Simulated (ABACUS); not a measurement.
**AgI: band-structure run (part 2 of 2)**

AgI (F-43m, 2 atoms in the cell); Kohn-Sham DFT of a periodic cell, PBEsol, SPMS ONCV 1.0 PBE, no spin polarisation (ABACUS 3.10.1); cutoff 1115.67 eV, fermi-dirac of 0.05 eV. The structure derives from an entry of the Crystallography Open Database. It belongs to a series of runs on one base structure; here: bands on the converged density.

Geometry of the input (Å; fractional positions):
```
0.0000  3.2365  3.2365
3.2365  0.0000  3.2365
3.2365  3.2365  0.0000
I  0.7500  0.7500  0.7500
Ag 0.0000  0.0000  0.0000
```

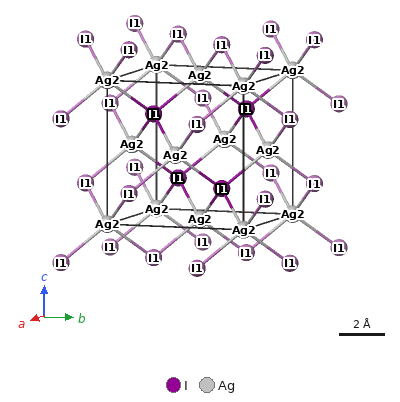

*The structure as given in the input (ball-and-stick view of the cell 4 times as large as that of the calculation, set on its symmetry axes, seen slightly off an axis; neighbours outside the cell are drawn fainter; atoms are numbered from 1 in the order of the input).*

### What the program printed, continued
```
 number of pseudo atomic orbitals for Ag is 4
WARNING: norm of atomic wavefunction # 4 of atomic type Ag is 0.999773, renormalized

 -------------------------------------------
 NONSELF-CONSISTENT
 -------------------------------------------
                                 init_chg = file
 try to read charge from file
 Read in the charge density: OUT.AgI//AgI-CHARGE-DENSITY.restart

 PW ALGORITHM --------------- ION=   1  ELEC=   1--------------------------------

 k(1/102) Iter steps (avg)=12 threshold=1e-07

 k(2/102) Iter steps (avg)=11 threshold=1e-07

 k(3/102) Iter steps (avg)=12 threshold=1e-07
 k(4/102) Iter steps (avg)=12 threshold=1e-07
 k(5/102) Iter steps (avg)=12 threshold=1e-07
 k(6/102) Iter steps (avg)=14 threshold=1e-07
 k(7/102) Iter steps (avg)=16 threshold=1e-07
 k(8/102) Iter steps (avg)=20 threshold=1e-07
 k(9/102) Iter steps (avg)=21 threshold=1e-07
 k(10/102) Iter steps (avg)=25 threshold=1e-07
 k(11/102) Iter steps (avg)=20 threshold=1e-07
 k(12/102) Iter steps (avg)=24 threshold=1e-07
 k(13/102) Iter steps (avg)=24 threshold=1e-07
 k(14/102) Iter steps (avg)=24 threshold=1e-07
 k(15/102) Iter steps (avg)=21 threshold=1e-07
 k(16/102) Iter steps (avg)=17 threshold=1e-07
 k(17/102) Iter steps (avg)=16 threshold=1e-07
 k(18/102) Iter steps (avg)=19 threshold=1e-07
 k(19/102) Iter steps (avg)=22 threshold=1e-07
 k(20/102) Iter steps (avg)=27 threshold=1e-07
 k(21/102) Iter steps (avg)=23 threshold=1e-07
 k(22/102) Iter steps (avg)=29 threshold=1e-07
 k(23/102) Iter steps (avg)=26 threshold=1e-07
 k(24/102) Iter steps (avg)=22 threshold=1e-07
 k(25/102) Iter steps (avg)=20 threshold=1e-07
 k(26/102) Iter steps (avg)=21 threshold=1e-07
[... levels at 26 k points of this process ...]

 Density error is 0.00000000000
                          Error Threshold = 1.00000000000e-07
----------------------------------------------------------
     Energy           Rydberg                 eV
----------------------------------------------------------
 E_KohnSham     -323.0190083691      -4394.8990761290
 E_KS(sigma->0) -323.0190083343      -4394.8990756565
 E_Harris       -323.0190083691      -4394.8990761290
 E_band         -31.2044442586       -424.5582448409
 E_one_elec     -216.9756640736      -2952.1053587348
 E_Hartree      114.5763539774       1558.8912701572
 E_xc           -49.5050257194       -673.5504294197
 E_Ewald        -171.1146724840      -2328.1345571866
 E_entropy(-TS) -0.0000000695        -0.0000009450
 E_descf        0.0000000000         0.0000000000
 E_exx          0.0000000000         0.0000000000
 E_Fermi        0.4818101082         6.5553628261
----------------------------------------------------------

 charge density convergence is achieved
 final etot is -4394.8990761 eV
 EFERMI = 6.5553628261 eV

 STATE ENERGY(eV) AND OCCUPATIONS    NSPIN == 1
 1/26 kpoint (Cartesian) = 0.0000 0.0000 0.0000 (5769 pws)
       1       -84.6704      0.0196078
       2       -48.2221      0.0196078
       3       -48.2221      0.0196078
       4       -48.2221      0.0196078
       5       -6.96276      0.0196078
       6        1.61391      0.0196078
       7        1.61391      0.0196078
       8        1.61391      0.0196078
       9        2.80011      0.0196078
      10        2.80011      0.0196078
      11        5.92951      0.0196078
      12        5.92951      0.0196078
      13        5.92951      0.0196078
      14        7.10182    3.51510e-07
      15        11.5332    1.13527e-45
      16        11.5332    1.13527e-45
      17        11.5332    1.13527e-45
      18        14.7433    1.49034e-73
      19        15.9992    1.83740e-84
      20        15.9992    1.83740e-84
      21        16.9091        0.00000
      22        16.9091        0.00000
      23        16.9091        0.00000

 2/26 kpoint (Cartesian) = 0.0000 0.015449 0.0000 (5777 pws)
       1       -84.6704      0.0196078
       2       -48.2221      0.0196078
       3       -48.2221      0.0196078
       4       -48.2221      0.0196078
       5       -6.95329      0.0196078
       6        1.60300      0.0196078
       7        1.62207      0.0196078
       8        1.62207      0.0196078
       9        2.79563      0.0196078
      10        2.80243      0.0196078
      11        5.76150      0.0196078
      12        5.87775      0.0196078
      13        5.87775      0.0196078
      14        7.30938    5.53488e-09
      15        11.4058    1.45275e-44
      16        11.6049    2.71057e-46
      17        11.6049    2.71057e-46
      18        14.9281    3.69575e-75
      19        15.5338    2.02736e-80
      20        16.0125    1.40823e-84
      21        16.9826        0.00000
      22        16.9826        0.00000
      23        17.2448        0.00000

 3/26 kpoint (Cartesian) = 0.0000 0.030898 0.0000 (5781 pws)
       1       -84.6704      0.0196078
       2       -48.2221      0.0196078
       3       -48.2221      0.0196078
       4       -48.2221      0.0196078
       5       -6.92566      0.0196078
       6        1.57198      0.0196078
       7        1.64651      0.0196078
       8        1.64651      0.0196078
       9        2.78304      0.0196078
      10        2.80916      0.0196078
      11        5.42829      0.0196078
      12        5.73173      0.0196078
      13        5.73173      0.0196078
      14        7.75371    7.65104e-13
      15        11.0982    6.82557e-42
      16        11.8116    4.34005e-48
      17        11.8116    4.34004e-48
      18        14.7229    2.23775e-73
      19        15.5241    2.46246e-80
      20        16.0521    6.37530e-85
      21        17.2016        0.00000
      22        17.2016        0.00000
      23        17.6294        0.00000

 4/26 kpoint (Cartesian) = 0.0000 0.046346 0.0000 (5769 pws)
       1       -84.6703      0.0196078
       2       -48.2221      0.0196078
       3       -48.2221      0.0196078
       4       -48.2221      0.0196078
       5       -6.88218      0.0196078
       6        1.52566      0.0196078
       7        1.68694      0.0196078
       8        1.68694      0.0196078
       9        2.76494      0.0196078
      10        2.81966      0.0196078
      11        5.07220      0.0196078
      12        5.51458      0.0196078
      13        5.51458      0.0196078
      14        8.26883    2.56730e-17
      15        10.7285    1.10956e-38
      16        12.1337    6.91740e-51
      17        12.1337    6.91737e-51
      18        14.0583    1.32667e-67
      19        16.1171    1.73779e-85
      20        16.2477    1.27573e-86
      21        17.5615        0.00000
      22        17.5615        0.00000
      23        17.9496        0.00000

 5/26 kpoint (Cartesian) = 0.0000 0.061795 0.0000 (5746 pws)
       1       -84.6703      0.0196078
       2       -48.2222      0.0196078
       3       -48.2221      0.0196078
       4       -48.2221      0.0196078
       5       -6.82662      0.0196078
       6        1.47095      0.0196078
       7        1.74263      0.0196078
       8        1.74263      0.0196078
       9        2.74588      0.0196078
      10        2.83294      0.0196078
      11        4.72787      0.0196078
      12        5.25412      0.0196078
      13        5.25412      0.0196078
      14        8.77684    9.93021e-22
      15        10.3689    1.47359e-35
      16        12.5486    1.72168e-54
      17        12.5486    1.72167e-54
      18        13.5365    4.52080e-63
      19        16.2055    2.96966e-86
      20        17.1053        0.00000
      21        18.0547        0.00000
      22        18.0547        0.00000
      23        18.2976        0.00000

 6/26 kpoint (Cartesian) = 0.0000 0.077244 0.0000 (5758 pws)
       1       -84.6703      0.0196078
       2       -48.2222      0.0196078
       3       -48.2221      0.0196078
       4       -48.2221      0.0196078
       5       -6.76397      0.0196078
       6        1.41543      0.0196078
       7        1.81188      0.0196078
       8        1.81188      0.0196078
       9        2.73231      0.0196078
      10        2.84772      0.0196078
      11        4.40139      0.0196078
      12        4.97648      0.0196078
      13        4.97648      0.0196078
      14        9.20628    1.84872e-25
      15        10.0559    7.71181e-33
      16        13.0367    9.90873e-59
      17        13.0367    9.90865e-59
      18        13.2334    1.93864e-60
      19        16.3134    3.43059e-87
      20        17.9999        0.00000
      21        18.6709        0.00000
      22        18.6709        0.00000
      23        18.7495        0.00000

[... levels at 20 further k points ...]

 --------------------------------------------
 !FINAL_ETOT_IS -4394.899076129009 eV
 --------------------------------------------

 Output bands in file: OUT.AgI/BANDS_1.dat
```

### Standard output
```
ABACUS v3.10.1

               Atomic-orbital Based Ab-initio Computation at UStc

 dft_functional readin is: pbesol
 dft_functional in pseudopot file is: PBE
 Please make sure this is what you need
 dft_functional readin is: pbesol
 dft_functional in pseudopot file is: PBE
 Please make sure this is what you need

%%%%%%%%%%%%%%%%%%%%%%%%%%%%%%%%%%%%%%%%%%%%%%%%%%%%%%%%%%%%%%%%%%%%%%%%%%%%%%%%%%%%%%%%%%%%%%%%%%%%%%%%%
 Warning: the number of valence electrons in pseudopotential > 11 for Ag: [Kr] 4d10 5s1
 Pseudopotentials with additional electrons can yield (more) accurate outcomes, but may be less efficient.
 If you're confident that your chosen pseudopotential is appropriate, you can safely ignore this warning.
%%%%%%%%%%%%%%%%%%%%%%%%%%%%%%%%%%%%%%%%%%%%%%%%%%%%%%%%%%%%%%%%%%%%%%%%%%%%%%%%%%%%%%%%%%%%%%%%%%%%%%%%%

 UNIFORM GRID DIM        : 50 * 50 * 50
 UNIFORM GRID DIM(BIG)   : 50 * 50 * 50
 ---------------------------------------------------------
 ---------------------------------------------------------
 SPIN    KPOINTS         PROCESSORS  THREADS
 1       102             4           4
 ---------------------------------------------------------
 Use plane wave basis
 ---------------------------------------------------------
 ELEMENT NATOM       XC
 I       1
 Ag      1
 ---------------------------------------------------------
 Initial plane wave basis and FFT box
 ---------------------------------------------------------
 -------------------------------------------
 NONSELF-CONSISTENT :
 -------------------------------------------
 START CHARGE      : file
 ITER       ETOT/eV          EDIFF/eV         DRHO
 DA1     -4.39489908e+03   0.00000000e+00   0.0000e+00
```
